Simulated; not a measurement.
System: zincblende HgSe, space group F-43m, 2 atoms in the primitive cell. The cell is scaled uniformly. Level of theory: PBEsol with D3(BJ) dispersion, built-in PAW, no spin polarisation, no spin-orbit coupling, 8×8×8 k mesh, 420 eV cutoff, Fermi-Dirac smearing of 0.05 eV.

At a = 6.078 Å the lowest conduction levels at the points plotted lie −1.03 eV (Γ), 1.04 eV (L), 2.73 eV (X) and 2.87 eV (K) above the valence top at Γ.

### How does each level move from a = 5.954 Å to a = 6.197 Å?

Γ falls by 0.13 eV, L stays within 0.01 eV, X goes from 2.72 through a maximum of 2.76 eV near a = 5.996 Å to 2.68 eV and K falls by 0.07 eV. Straight lines against ln V have slopes of −1.1 eV at Γ, 0.0 eV at L and −0.6 eV at K. No slope is given for X, where the curve bends too much. The lowest is the one at Γ, over the whole range.

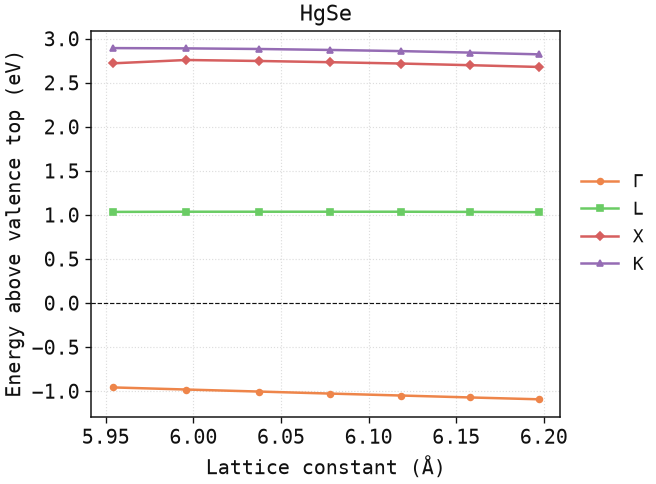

Lowest conduction level at each named k point, counted from the valence-band top at Γ. A negative value at Γ means that the s-like level, then filled, lies under the p-like triplet: the bands are inverted and there is no gap.

| cell | Γ (eV) | L (eV) | X (eV) | K (eV) | pressure (GPa) |
| --- | --- | --- | --- | --- | --- |
| a = 5.954 Å | −0.96 | 1.03 | 2.72 | 2.89 | 3.7 |
| a = 5.996 Å | −0.98 | 1.04 | 2.76 | 2.89 | 2.2 |
| a = 6.037 Å | −1.00 | 1.04 | 2.75 | 2.88 | 0.9 |
| a = 6.078 Å | −1.03 | 1.04 | 2.73 | 2.87 | −0.3 |
| a = 6.118 Å | −1.05 | 1.04 | 2.72 | 2.86 | −1.3 |
| a = 6.158 Å | −1.07 | 1.03 | 2.70 | 2.84 | −2.3 |
| a = 6.197 Å | −1.09 | 1.03 | 2.68 | 2.82 | −3.1 |

Spin-orbit coupling is left out, which matters for Hg and Se. The PAW data sets were made with another functional.

Run times: 7 timed runs behind this (PBEsol+D3(BJ) single point; inputs of 2 atoms) took 1.3 to 1.9 s of wall time each (median 1.4 s), on 2 threads of Arm Neoverse V2. Launch command: `dft run input.yaml --threads 2 --pin off --max-ram 5120MiB --backend cpu --events-out ev --progress --plain --runs-dir out`. The hosts were shared with other jobs. The program was a development build.
